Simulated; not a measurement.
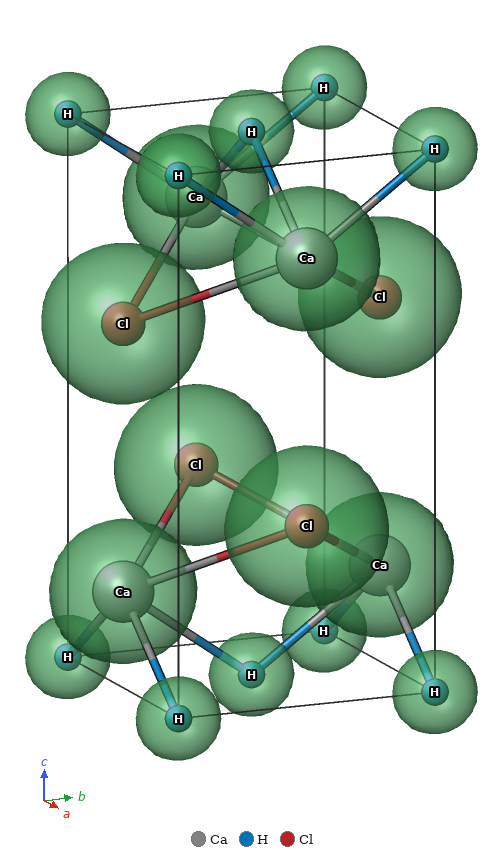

The picture shows: CaHCl. Isosurface of the valence charge density (pseudo) at 0.4 e/Å³ (green), seen slightly off an axis. Sticks mark near contacts.

Space group P4/nmm; a structure from a database of computed crystals, not necessarily the ambient phase; started from the database structure prototype, which need not be the ambient phase.

Method: DFT, PBE, plane waves, PAW.

The density is the valence pseudo-density of a PAW calculation; it isn't the true density close to the nuclei.

```yaml
crystal:
  lattice:
    - [3.75821, 0.00000, 0.00000]
    - [0.00000, 3.75821, 0.00000]
    - [0.00000, 0.00000, 7.52556]
  atoms:
    - { symbol: Ca, position: [0.00000, 0.50000, 0.82289] }
    - { symbol: Ca, position: [0.50000, 0.00000, 0.17711] }
    - { symbol: H, position: [0.50000, 0.50000, 0.00000] }
    - { symbol: H, position: [0.00000, 0.00000, 0.00000] }
    - { symbol: Cl, position: [0.50000, 0.00000, 0.67021] }
    - { symbol: Cl, position: [0.00000, 0.50000, 0.32979] }
```

**How is the density connected at this value?**

At this value the density breaks into separate islands; it holds about 70 % of the electrons treated as valence (semicore included). It bridges none of the near contacts. It is pinched off along the shortest Ca–H (2.30 Å) and Ca–Cl (2.90 Å) contacts. On the grid the lowest density along these lines, outside the cores, is 0.17 e/Å³ (Ca–H, 2.30 Å) and 0.13 e/Å³ (Ca–Cl, 2.90 Å).

**Does the calculation give a band gap?**

It is gapped, with a Kohn–Sham gap of 3.9 eV on the k-point mesh (the band edges may lie off the mesh, which would make the gap smaller).

The PBE relaxation behind this (6 atoms in its input) took 14 s (wall time) on 2 threads of AMD EPYC 7R13 (Zen 3), with a peak memory of 0.55 GiB. Launch command: `dft run input.yaml --threads 2 --pin off --max-ram 29491MiB --backend cpu --events-out ev --progress --plain --runs-dir out`. The host was shared, so the time is rough. The program was a development build.
